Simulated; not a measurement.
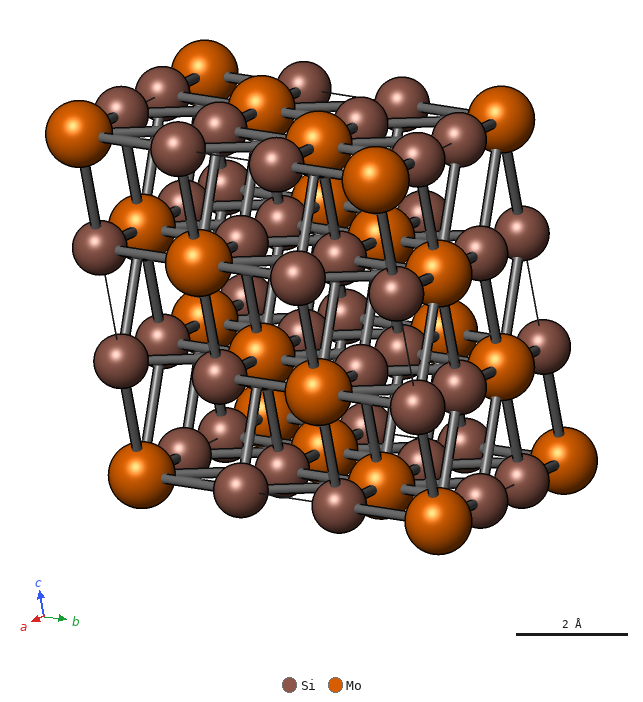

**Figure 1.** The structure as given in the input (ball-and-stick view of the cell of the calculation, seen slightly off an axis).

## MoSi₂: single-point calculation (part 1 of 2)

The run: single-point calculation of MoSi₂ (27 atoms in the cell). Method and program: DFT PBE, scalar-relativistic, plane waves, PAW, no spin polarisation.

The structure derives from an entry of the Crystallography Open Database. It belongs to a series of runs on one base structure; here: the perfect crystal in a cell of 27 atoms.

The input:
```yaml
crystal:
  lattice:
    - [0.0, 0.0, -7.8730199709]
    - [4.8252710687, 4.8252710687, -3.9365099855]
    - [4.8252710687, -4.8252710687, -3.9365099855]
  atoms:
    - { symbol: Si, position: [0.3315675294, 0.0, 0.6666666667] }
    - { symbol: Si, position: [0.998234196, 0.0, 0.3333333333] }
    - { symbol: Si, position: [0.3315675294, 0.3333333333, 0.3333333333] }
    - { symbol: Si, position: [0.6649008627, 0.3333333333, 0.6666666667] }
    - { symbol: Si, position: [0.998234196, 0.6666666667, 0.6666666667] }
    - { symbol: Si, position: [0.6649008627, 0.0, 1.0] }
    - { symbol: Si, position: [0.998234196, 0.3333333333, 1.0] }
    - { symbol: Si, position: [0.3315675294, 0.6666666667, 1.0] }
    - { symbol: Si, position: [0.6649008627, 0.6666666667, 0.3333333333] }
    - { symbol: Si, position: [0.001765804, 0.0, 0.6666666667] }
    - { symbol: Si, position: [0.6684324706, 0.0, 0.3333333333] }
    - { symbol: Si, position: [0.001765804, 0.3333333333, 0.3333333333] }
    - { symbol: Si, position: [0.3350991373, 0.3333333333, 0.6666666667] }
    - { symbol: Si, position: [0.6684324706, 0.6666666667, 0.6666666667] }
    - { symbol: Si, position: [0.3350991373, 0.0, 1.0] }
    - { symbol: Si, position: [0.6684324706, 0.3333333333, 1.0] }
    - { symbol: Si, position: [0.001765804, 0.6666666667, 1.0] }
    - { symbol: Si, position: [0.3350991373, 0.6666666667, 0.3333333333] }
    - { symbol: Mo, position: [0.0, 0.3333333333, 0.6666666667] }
    - { symbol: Mo, position: [0.6666666667, 0.3333333333, 0.3333333333] }
    - { symbol: Mo, position: [0.0, 0.6666666667, 0.3333333333] }
    - { symbol: Mo, position: [0.3333333333, 0.6666666667, 0.6666666667] }
    - { symbol: Mo, position: [0.6666666667, 0.0, 0.6666666667] }
    - { symbol: Mo, position: [0.3333333333, 0.3333333333, 1.0] }
    - { symbol: Mo, position: [0.6666666667, 0.6666666667, 1.0] }
    - { symbol: Mo, position: [1.0, 0.0, 1.0] }
    - { symbol: Mo, position: [0.3333333333, 0.0, 0.3333333333] }
basis:
  ecutwfc: 420
  xc_grid: 2
kpoints:
  mp_grid: { grid: [4, 4, 4], shift: [0.0, 0.0, 0.0] }
hamiltonian:
  xc: pbe
scf:
  occupations: { method: gaussian, width: 0.1 }
output:
  forces: true
  stress: true
  eigenvalues: true
  write_density: true
  write_potential: true
  elf: true
  volumetric_format: npy
```

Launch command:
```bash
dft run input.yaml --threads 4 --pin off --max-ram 10240MiB --backend cpu --events-out ev --progress --plain --runs-dir out
```

The program's output:
```
Engine: dft, aarch64-unknown-linux-gnu
Pseudopotentials: kind: paw
Pseudopotential: Si, paw, valence charge 4, recommended cutoff 420 eV (normal), Si.paw
Pseudopotential: Mo, paw, valence charge 14, recommended cutoff 420 eV (normal), Mo.paw
Functional definition: PBE
  parameter kappa = 0.804
  parameter beta = 0.06672455060314922
  exchange = pbe_x(kappa = kappa, mu = beta*pi^2/3)
  correlation = pbe_c(beta = beta)
Crystal: 27 atoms, lattice volume = 366.619 Å³
Basis set: ecut = 420 eV, 7193 PW (Γ), exchange–correlation on 108×108×108 points (8 copies of the dense FFT grid, shifted against one another)
Bands: 126, of which v1, the nominal top of the filled ones, is band 99 counted from 1 (98 counted from 0)
Symmetry: 144 space group operations
Space group: I4/mmm (ITA 139), of the structure as read, at distance tolerance 7.2e-5 Å
k-points: 13 of 64
Non-local potential: Si, projectors of the file, l = 0: 2, l = 1: 2, l = 2: 2
Non-local potential: Mo, projectors of the file, l = 0: 3, l = 1: 2, l = 2: 2, l = 3: 1
PAW form: soft (Blöchl's): semilocal exchange-correlation on the pseudo side does not see the compensation charge
PAW one-centre angular grid: Si, 110 points (default); XC on 64 Gauss nodes
PAW one-centre angular grid: Mo, 590 points (default); XC on 64 Gauss nodes
Initial density: superposition of atomic densities (neutral atoms: chi_scale 0, normalization atom), corrected by the library's trained network
Initial wavefunctions: pseudopotential atomic-orbital guess
Functional: x = pbe(κ = 0.804, μ = 0.2195149727645171), c = pbe(β = 0.06672455060314922)
SCF iter   1: F=—  HF=-56062.154928 eV  |F-HF|=—  |Δ(HF+E_count)|=         —  Δρ=4.56e-3  dr2=6.68e-2  ethr=1.77e-3  ⟨swp⟩=6.9  Hψ=6741  notcnv=0  defer=1
preconditioner: auto → Resta (q_TF=auto, 2.462 Å⁻¹)  ε∞=10.4  [insulator: Δε(μ)=0.119 eV  Ē_g=7.106 eV  σ=0.100 eV  W_gap=0.59  n_scr=78 (ndim 8)  ℏωp=21.8 eV  f_vac=0.000  D(μ)=2.67/eV (n_scr^D=12)  ε∞_Penn≈10.4]
SCF iter   2: F=—  HF=-56062.147164 eV  |F-HF|=—  |Δ(HF+E_count)|=   7.76e-3  Δρ=2.40e-3  dr2=2.04e-2  ethr=3.38e-5  ⟨swp⟩=1.5  Hψ=1923  notcnv=0  defer=1
SCF iter   3: F=—  HF=-56062.144198 eV  |F-HF|=—  |Δ(HF+E_count)|=   2.97e-3  Δρ=3.00e-4  dr2=3.82e-4  ethr=1.03e-5  ⟨swp⟩=2.0  Hψ=2087  notcnv=0  defer=1
SCF iter   4: F=—  HF=-56062.144159 eV  |F-HF|=—  |Δ(HF+E_count)|=   3.92e-5  Δρ=8.08e-5  dr2=2.17e-5  ethr=1.93e-7  ⟨swp⟩=2.0  Hψ=2190  notcnv=0  defer=1
SCF iter   5: F=—  HF=-56062.144491 eV  |F-HF|=—  |Δ(HF+E_count)|=   3.32e-4  Δρ=2.52e-5  dr2=2.35e-6  ethr=1.09e-8  ⟨swp⟩=2.8  Hψ=2607  notcnv=0  defer=1
SCF iter   6: F=—  HF=-56062.144491 eV  |F-HF|=—  |Δ(HF+E_count)|=   2.55e-7  Δρ=5.99e-6  dr2=2.16e-7  ethr=1.19e-9  ⟨swp⟩=2.5  Hψ=1913  notcnv=0  defer=1
SCF iter   7: F=-56062.144491 eV  HF=-56062.144491 eV  |F-HF|=8.79e-9  |Δ(HF+E_count)|=   3.64e-8  Δρ=1.25e-6  dr2=1.06e-8  ethr=5.05e-11  ⟨swp⟩=16.3  Hψ=10550  notcnv=0
SCF 1 converged in 7 iterations: F = -56062.144491 eV  dr2 = 1.06e-8
  greatest PAW one-centre occupation: 0.998 electrons in one spin orbital (limit 2), on the Mo atom at site 26 (counted from 0), in its partial waves of l = 0
```

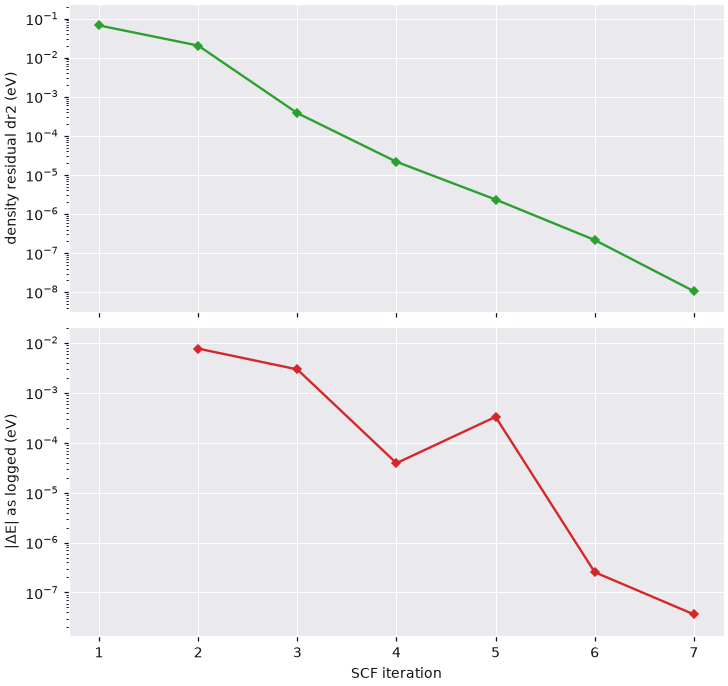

**Figure 2.** Convergence of the self-consistent field: density residual dr2 and size of the energy change against the SCF iteration. The residual falls at every step.

```
SCF converged after 7 iterations
Free energy (F): -56062.144491 eV
Harris-Foulkes:  -56062.144491 eV  (|F-HF|=8.79e-9)
Internal energy: -56062.128885 eV  (E = F + TS)
E sigma→0 (E₀):  -56062.136688 eV
Entropy (-TS):   -0.015606 eV (-0.578 meV/atom)
Fermi energy:    15.683618 eV
--- Per-component energies (eV) ---
  E_band       = -460.553220
  E_kinetic    = 4771.809987
  E_local      = -10421.864610  (includes V_loc(G=0)·N_el)
  E_nonlocal   = 1732.644737
  E_hartree    = 3875.660752
  E_xc         = -2682.689436
  E_vxc        = -2954.670033  (∫ρ·V_xc dr)
  E_paw        = -38040.393393  (= ΣΔE_a)
  E_vpaw       = -1339.806363  (= ΣTr[D̂ρ^β])
  E_aug_tail   = 0.000363  (compensation charges beyond the density's cutoff)
  E_ewald      = -15297.297284
  E_smearing   = -0.015606  (= −TS)
  E_closure    = 0.000000  (closes the sum)
  Σ components = -56062.144491   (vs F -56062.144491, Δ=0.00e0)
--- Forces (eV/Å), atoms counted from 1 ---
  atom   1  Si    -0.00000000     0.00000000    -0.01628238
  atom   2  Si    -0.00000000     0.00000000    -0.01628238
  atom   3  Si    -0.00000000     0.00000000    -0.01628238
  atom   4  Si    -0.00000000     0.00000000    -0.01628238
  atom   5  Si    -0.00000000     0.00000000    -0.01628238
  atom   6  Si    -0.00000000     0.00000000    -0.01628238
  atom   7  Si    -0.00000000     0.00000000    -0.01628238
  atom   8  Si    -0.00000000     0.00000000    -0.01628238
  atom   9  Si    -0.00000000     0.00000000    -0.01628238
  atom  10  Si     0.00000000    -0.00000000     0.01628238
  atom  11  Si     0.00000000    -0.00000000     0.01628238
  atom  12  Si     0.00000000    -0.00000000     0.01628238
  atom  13  Si     0.00000000    -0.00000000     0.01628238
  atom  14  Si     0.00000000    -0.00000000     0.01628238
  atom  15  Si     0.00000000    -0.00000000     0.01628238
  atom  16  Si     0.00000000    -0.00000000     0.01628238
  atom  17  Si     0.00000000    -0.00000000     0.01628238
  atom  18  Si     0.00000000    -0.00000000     0.01628238
  atom  19  Mo     0.00000000    -0.00000000     0.00000000
  atom  20  Mo     0.00000000    -0.00000000    -0.00000000
  atom  21  Mo     0.00000000    -0.00000000    -0.00000000
  atom  22  Mo     0.00000000    -0.00000000    -0.00000000
  atom  23  Mo    -0.00000000     0.00000000     0.00000000
  atom  24  Mo    -0.00000000     0.00000000     0.00000000
  atom  25  Mo    -0.00000000     0.00000000     0.00000000
  atom  26  Mo    -0.00000000    -0.00000000     0.00000000
  atom  27  Mo    -0.00000000     0.00000000     0.00000000
  max |Σ_I F_I| component: 1.73e-17 eV/Å
--- Stress (GPa, compression-positive) ---
       -0.044353      -0.000000       0.000000
        0.000000      -0.044353      -0.000000
        0.000000      -0.000000       0.077128
  P = ⅓ Tr σ = -0.0039 GPa (-0.039 kbar)
--- Band table (eV; the first three rows and the last of 13) ---
  k-point 0: bands = ["-44.9944", "-44.9813", "-44.9813", "-44.9813", "-44.9813", "-44.9691", "-44.9691", "-44.9691", "-44.9691", "-19.2482", "-19.2482", "-19.2482", "-19.2482", "-19.2264", "-19.2264", "-19.2264", "-19.2264", "-19.2181", "-19.2181", "-19.2181", "-19.2181", "-19.1339", "-19.1284", "-19.1284", "-19.1284", "-19.1284", "-19.0996", "-19.0996", "-19.0996", "-19.0996", "-19.0653", "-19.0653", "-19.0487", "-19.0487", "-19.0487", "-19.0487", "2.4224", "5.3352", "5.3352", "5.3352", "5.3352", "5.4539", "5.4539", "5.4539", "5.4539", "7.0767", "7.0767", "7.0767", "7.0767", "9.1502", "9.1502", "9.1502", "9.1502", "9.4363", "9.8192", "9.8192", "9.8192", "9.8192", "9.8399", "9.8399", "9.8399", "9.8399", "10.4336", "10.4336", "10.4336", "10.4336", "12.3203", "12.7514", "13.0164", "13.0164", "13.0164", "13.0164", "13.1593", "13.1593", "13.2824", "13.2824", "13.2824", "13.2824", "13.5153", "13.5153", "13.5153", "13.5153", "13.5184", "13.5184", "13.5184", "13.5184", "13.7728", "13.7728", "13.7728", "13.7728", "13.7953", "13.7953", "13.7953", "13.7953", "15.4372", "15.4372", "15.4372", "15.4372", "16.0965", "16.6879", "16.6879", "16.6879", "16.6879", "18.2859", "18.2859", "18.2859", "18.2859", "18.4822", "18.4822", "18.4822", "18.4822", "18.8197", "18.8879", "18.8879", "18.8879", "18.8879", "18.9061", "18.9061", "18.9061", "18.9061", "18.9898", "19.0588", "19.0588", "19.0588", "19.0588", "19.2133"]
```

A run of the PBE single point behind this (27 atoms in its input) needed 13 s on 4 threads of Arm Neoverse V1, with a peak memory of 1.5 GiB. The host was shared, so the time is rough. The program was a development build.
